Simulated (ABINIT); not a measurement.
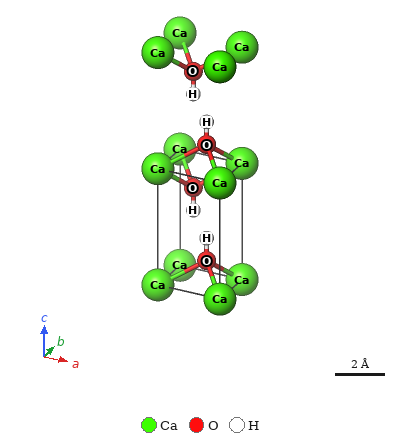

The structure (ball-and-stick view of the cell of the calculation, repeated 1 × 1 × 2, seen slightly off an axis). Near neighbours in the crystal (not all of them lie inside the picture): Ca has 6 O at 2.37 Å; O has 3 Ca at 2.37 Å and 1 H at 0.95 Å; H has 1 O at 0.95 Å.

Positron calculation of CaH$_{2}$O$_{2}$ (part 1 of 2)

- system: CaH$_{2}$O$_{2}$ (P-3m1, 5 atoms in the cell)
- method: Kohn-Sham DFT of a periodic cell, LDA, JTH PAW LDA v2.0, no spin polarisation (ABINIT 10.8.3)

The structure derives from an entry of the Crystallography Open Database.

## The input
```
# Datasets
ndtset 2

# Pseudopotentials
pp_dirpath "./"
pseudos "Ca.LDA_PW-JTH.xml, O.LDA_PW-JTH.xml, H.LDA_PW-JTH.xml"

# Structure
acell 3.589 3.589 4.911 Angstrom
rprim
     1.0000000000     0.0000000000     0.0000000000
    -0.5000000000     0.8660254038     0.0000000000
     0.0000000000     0.0000000000     1.0000000000
ntypat 3
znucl 20 8 1
natom 5
typat 1 2 2 3 3
xred
            0.0            0.0            0.0
            2/3            1/3   0.2341000000
            1/3            2/3   0.7659000000
            2/3            1/3   0.4285000000
            1/3            2/3   0.5715000000

# Plane-wave basis
ecut 517.016339 eV
pawecutdg 38.0
pawovlp -1

# Exchange and correlation
ixc 7

# SCF cycle
nstep 80

# Output
iomode 3
prteig 0
prtebands 0
prtwf 0

# Dataset 1: electrons
kptopt1 1
ngkpt1 6 6 4
nshiftk1 1
shiftk1 0.0 0.0 0.0
nband1 16
occopt1 3
tsmear1 0.00183747
tolvrs1 1.0e-10
prtden1 1

# Dataset 2: positron in the electrons' density
positron2 1
ixcpositron2 1
getden2 1
kptopt2 0
nkpt2 1
kpt2 0.0 0.0 0.0
nband2 1
occopt2 2
occ2 1.0
posocc2 1.0
toldfe2 1.0e-7
nline2 10
nnsclo2 2
optforces2 0
optstress2 0
prtden2 0
```

Machine: 1 thread of Arm Neoverse V1, 24 GiB of memory available, shared host.

Command:
```bash
abinit run.abi > log 2>&1
```

## Output
```
.Version 10.8.3 of ABINIT
 DATASET    1 : space group P-3 m 1 (#164); Bravais hP (primitive hexag.)
================================================================================
 Values of the parameters that define the memory need for DATASET  1.
     intxc =       0    ionmov =       0      iscf =      17    lmnmax =      18
     lnmax =       6     mgfft =      40  mpssoang =       3    mqgrid =    3001
     natom =       5  nloc_mem =       2    nspden =       1   nspinor =       1
    nsppol =       1      nsym =      12    n1xccc =       1    ntypat =       3
    occopt =       3   xclevel =       1
       mpw =        1476          nfft =       36000          nkpt =          24
 PAW method is used; the additional fine FFT grid is defined by:
   mgfftf=        54    nfftf =     86400
================================================================================
================================================================================

 DATASET    2 : space group P-3 m 1 (#164); Bravais hP (primitive hexag.)
================================================================================
 Values of the parameters that define the memory need for DATASET  2.
     intxc =       0    ionmov =       0      iscf =      17    lmnmax =      18
     lnmax =       6     mgfft =      40  mpssoang =       3    mqgrid =    3001
     natom =       5  nloc_mem =       2    nspden =       1   nspinor =       1
    nsppol =       1      nsym =      12    n1xccc =       1    ntypat =       3
    occopt =       2   xclevel =       1
       mpw =         736          nfft =       36000          nkpt =           1
 PAW method is used; the additional fine FFT grid is defined by:
   mgfftf=        54    nfftf =     86400
================================================================================
================================================================================

--------------------------------------------------------------------------------
------------- Echo of variables that govern the present computation ------------
--------------------------------------------------------------------------------
 -outvars: echo values of preprocessed input variables --------
            acell      6.7822270659E+00  6.7822270659E+00  9.2804450043E+00 Bohr
              amu      4.00780000E+01  1.59994000E+01  1.00794000E+00
             ecut      1.90000000E+01 Hartree
           getden1          0
           getden2          1
              ixc           7
           jdtset        1    2
           kptopt1          1
           kptopt2          0
         kptrlatt        6    0    0      0    6    0      0    0    4
          kptrlen1     3.71217800E+01
          kptrlen2     3.00000000E+01
            natom           5
            nband1         16
            nband2          1
           ndtset           2
            ngfft          30      30      40
          ngfftdg          40      40      54
             nkpt1         24
             nkpt2          1
            nline1          4
            nline2         10
           nnsclo1          0
           nnsclo2          2
            nstep          80
             nsym          12
           ntypat           3
           occopt1          3
           occopt2          2
        optforces1          2
        optforces2          0
        optstress1          1
        optstress2          0
        pawecutdg      3.80000000E+01 Hartree
          pawovlp     -1.0000000000E+00
         positron1          0
         positron2          1
           prtden1          1
           prtden2          0
        prtebands           0
           prteig           0
            prtwf           0
            rprim      1.0000000000E+00  0.0000000000E+00  0.0000000000E+00
                      -5.0000000000E-01  8.6602540380E-01  0.0000000000E+00
                       0.0000000000E+00  0.0000000000E+00  1.0000000000E+00
           shiftk1     0.00000000E+00  0.00000000E+00  0.00000000E+00
           shiftk2     5.00000000E-01  5.00000000E-01  5.00000000E-01
          spgroup         164
           toldfe1     0.00000000E+00 Hartree
           toldfe2     1.00000000E-07 Hartree
           tolvrs1     1.00000000E-10
           tolvrs2     0.00000000E+00
           tsmear1     1.83747000E-03 Hartree
           tsmear2     1.00000000E-02 Hartree
            typat      1  2  2  3  3
           useylm           1
           xangst      0.0000000000E+00  0.0000000000E+00  0.0000000000E+00
                       1.7945000000E+00  1.0360550581E+00  1.1496651000E+00
                       1.1924122511E-17  2.0721101162E+00  3.7613349000E+00
                       1.7945000000E+00  1.0360550581E+00  2.1043635000E+00
                       1.1924122511E-17  2.0721101162E+00  2.8066365000E+00
            xcart      0.0000000000E+00  0.0000000000E+00  0.0000000000E+00
                       3.3911135329E+00  1.9578603111E+00  2.1725521755E+00
                       2.2533325837E-17  3.9157206223E+00  7.1078928288E+00
                       3.3911135329E+00  1.9578603111E+00  3.9766706844E+00
                       2.2533325837E-17  3.9157206223E+00  5.3037743200E+00
             xred      0.0000000000E+00  0.0000000000E+00  0.0000000000E+00
                       6.6666666667E-01  3.3333333333E-01  2.3410000000E-01
                       3.3333333333E-01  6.6666666667E-01  7.6590000000E-01
                       6.6666666667E-01  3.3333333333E-01  4.2850000000E-01
                       3.3333333333E-01  6.6666666667E-01  5.7150000000E-01
            znucl       20.00000    8.00000    1.00000

================================================================================

 chkinp: Checking input parameters for consistency, jdtset=   1.

 chkinp: Checking input parameters for consistency, jdtset=   2.

================================================================================
== DATASET  1 ==================================================================

--- !DatasetInfo
iteration_state: {dtset: 1, }
dimensions: {natom: 5, nkpt: 24, mband: 16, nsppol: 1, nspinor: 1, nspden: 1, mpw: 1476, }
cutoff_energies: {ecut:  19.0, pawecutdg:  38.0, }
electrons: {nelect:   2.40000000E+01, charge:   0.00000000E+00, occopt:   3.00000000E+00, tsmear:   1.83747000E-03, }
meta: {optdriver: 0, ionmov: 0, optcell: 0, iscf: 17, paral_kgb: 0, }
...

 Exchange-correlation functional for the present dataset will be:
  LDA: Perdew-Wang 92 LSD fit to Ceperley-Alder data - ixc=7
  J.P.Perdew and Y.Wang, PRB 45, 13244 (1992)

 Real(R)+Recip(G) space primitive vectors, cartesian coordinates (Bohr,Bohr^-1):
 R(1)=  6.7822271  0.0000000  0.0000000  G(1)=  0.1474442  0.0851269  0.0000000
 R(2)= -3.3911135  5.8735809  0.0000000  G(2)=  0.0000000  0.1702539  0.0000000
 R(3)=  0.0000000  0.0000000  9.2804450  G(3)=  0.0000000  0.0000000  0.1077535
 Unit cell volume ucvol=  3.6969543E+02 bohr^3
 Angles (23,13,12)=  9.00000000E+01  9.00000000E+01  1.20000000E+02 degrees

 Coarse grid specifications (used for wave-functions):

 getcut: wavevector=  0.0000  0.0000  0.0000  ngfft=  30  30  40
         ecut(hartree)=     19.000   => boxcut(ratio)=   2.19659

 Fine grid specifications (used for densities):

 getcut: wavevector=  0.0000  0.0000  0.0000  ngfft=  40  40  54
         ecut(hartree)=     38.000   => boxcut(ratio)=   2.09685

--- Pseudopotential description ------------------------------------------------
- pspini: atom type   1  psp file is ./Ca.LDA_PW-JTH.xml
 Pseudopotential format is: paw10
 basis_size (lnmax)=  6 (lmn_size= 18), orbitals=   0   0   1   1   2   2
 Spheres core radius: rc_sph= 1.91415326
 Shapefunction is SIN type: shapef(r)=[sin(pi*r/rshp)/(pi*r/rshp)]**2
 Radius for shape functions =  1.70813664
 Compensation charge density is not taken into account in XC energy/potential

- pspini: atom type   2  psp file is ./O.LDA_PW-JTH.xml
 Pseudopotential format is: paw10
 basis_size (lnmax)=  4 (lmn_size=  8), orbitals=   0   0   1   1
 Spheres core radius: rc_sph= 1.41465230
 Shapefunction is SIN type: shapef(r)=[sin(pi*r/rshp)/(pi*r/rshp)]**2
 Radius for shape functions =  1.20231231
 Compensation charge density is not taken into account in XC energy/potential

- pspini: atom type   3  psp file is ./H.LDA_PW-JTH.xml
 Pseudopotential format is: paw10
 basis_size (lnmax)=  3 (lmn_size=  5), orbitals=   0   0   1
 Spheres core radius: rc_sph= 0.99495033
 Shapefunction is SIN type: shapef(r)=[sin(pi*r/rshp)/(pi*r/rshp)]**2
 Radius for shape functions =  0.79672474
 Compensation charge density is not taken into account in XC energy/potential

   6.24397003E+02                                ecore*ucvol(ha*bohr**3)
--------------------------------------------------------------------------------

================================================================================

--- !BeginCycle
iteration_state: {dtset: 1, }
solver: {iscf: 17, nstep: 80, nline: 4, wfoptalg: 10, }
tolerances: {tolvrs: 1.00E-10, }
...

     iter   Etot(hartree)      deltaE(h)  residm     nres2
 ETOT  1  -70.833534960271    -7.083E+01 1.150E-01 3.861E+01
 ETOT  2  -70.766067341535     6.747E-02 3.460E-02 2.338E+01
 ETOT  3  -70.730330509634     3.574E-02 8.099E-03 1.395E+00
 ETOT  4  -70.726832199526     3.498E-03 3.467E-03 7.860E-02
 ETOT  5  -70.726788328708     4.387E-05 2.007E-03 1.077E-02
 ETOT  6  -70.726754286781     3.404E-05 1.395E-03 9.113E-04
 ETOT  7  -70.726752538994     1.748E-06 4.145E-04 1.002E-04
 ETOT  8  -70.726752856141    -3.171E-07 6.423E-04 4.162E-06
 ETOT  9  -70.726752882056    -2.592E-08 1.682E-04 6.569E-07
 ETOT 10  -70.726752885314    -3.258E-09 2.479E-04 7.302E-08
 ETOT 11  -70.726752885368    -5.410E-11 8.251E-05 2.291E-09
 ETOT 12  -70.726752885375    -6.665E-12 8.766E-05 3.691E-10
 ETOT 13  -70.726752885374     8.527E-14 4.066E-05 1.912E-11

 At SCF step   13       nres2   =  1.91E-11 < tolvrs=  1.00E-10 =>converged.

 Cartesian components of stress tensor (hartree/bohr^3)
  sigma(1 1)=  1.94414534E-04  sigma(3 2)=  0.00000000E+00
  sigma(2 2)=  1.94414534E-04  sigma(3 1)=  0.00000000E+00
  sigma(3 3)= -6.01776324E-05  sigma(2 1)=  0.00000000E+00

--- !ResultsGS
iteration_state: {dtset: 1, }
comment   : Summary of ground state results
lattice_vectors:
- [  6.7822271,   0.0000000,   0.0000000, ]
- [ -3.3911135,   5.8735809,   0.0000000, ]
- [  0.0000000,   0.0000000,   9.2804450, ]
lattice_lengths: [   6.78223,    6.78223,    9.28045, ]
lattice_angles: [ 90.000,  90.000, 120.000, ] # degrees, (23, 13, 12)
lattice_volume:   3.6969543E+02
convergence: {deltae:  8.527E-14, res2:  1.912E-11, residm:  4.066E-05, diffor: null, }
etotal    :  -7.07267529E+01
entropy   :   0.00000000E+00
fermie    :   7.54960150E-02
cartesian_stress_tensor: # hartree/bohr^3
- [  1.94414534E-04,   0.00000000E+00,   0.00000000E+00, ]
- [  0.00000000E+00,   1.94414534E-04,   0.00000000E+00, ]
- [  0.00000000E+00,   0.00000000E+00,  -6.01776324E-05, ]
pressure_GPa:  -3.2231E+00
xred      :
- [  0.0000E+00,   0.0000E+00,   0.0000E+00, Ca]
- [  6.6667E-01,   3.3333E-01,   2.3410E-01,  O]
- [  3.3333E-01,   6.6667E-01,   7.6590E-01,  O]
- [  6.6667E-01,   3.3333E-01,   4.2850E-01,  H]
- [  3.3333E-01,   6.6667E-01,   5.7150E-01,  H]
cartesian_forces: # hartree/bohr
- [ -3.22574609E-29,  -1.83373329E-29,  -0.00000000E+00, ]
- [  2.85354462E-28,  -2.01710662E-28,  -2.72759740E-02, ]
- [ -1.91063422E-28,   2.56722661E-28,   2.72759740E-02, ]
- [ -3.10167893E-29,  -1.76210308E-29,   2.35745959E-02, ]
- [ -3.10167893E-29,  -1.90536350E-29,  -2.35745959E-02, ]
force_length_stats: {min:   3.71052767E-29, max:   2.72759740E-02, mean:   2.03402279E-02, }
...

 Integrated electronic density in atomic spheres:
 ------------------------------------------------
 Atom  Sphere_radius  Integrated_density
    1        1.91415          7.40303360
    2        1.41465          4.60669652
    3        1.41465          4.60669652
    4        0.99495          0.61676774
    5        0.99495          0.61676774

================================================================================

 ----iterations are completed or convergence reached----

 Mean square residual over all n,k,spin=   20.658E-08; max=  40.657E-06
 reduced coordinates (array xred) for    5 atoms
       0.000000000000      0.000000000000      0.000000000000
       0.666666666667      0.333333333333      0.234100000000
       0.333333333333      0.666666666667      0.765900000000
       0.666666666667      0.333333333333      0.428500000000
       0.333333333333      0.666666666667      0.571500000000
 rms dE/dt=  1.2217E-01; max dE/dt=  2.5313E-01; dE/dt below (all hartree)
    1       0.000000000000      0.000000000000      0.000000000000
    2      -0.000000000000      0.000000000000      0.253133176185
    3       0.000000000000     -0.000000000000     -0.253133176185
    4      -0.000000000000      0.000000000000     -0.218782740911
    5      -0.000000000000      0.000000000000      0.218782740911

 cartesian coordinates (angstrom) at end:
    1      0.00000000000000     0.00000000000000     0.00000000000000
    2      1.79450000000000     1.03605505807940     1.14966510000000
    3      0.00000000000000     2.07211011615880     3.76133490000000
    4      1.79450000000000     1.03605505807940     2.10436350000000
    5      0.00000000000000     2.07211011615880     2.80663650000000

 cartesian forces (hartree/bohr) at end:
    1     -0.00000000000000    -0.00000000000000    -0.00000000000000
    2      0.00000000000000    -0.00000000000000    -0.02727597395026
    3     -0.00000000000000     0.00000000000000     0.02727597395026
    4     -0.00000000000000    -0.00000000000000     0.02357459591743
    5     -0.00000000000000    -0.00000000000000    -0.02357459591743
 frms,max,avg= 1.3164297E-02 2.7275974E-02   0.000E+00  0.000E+00  0.000E+00 h/b
```
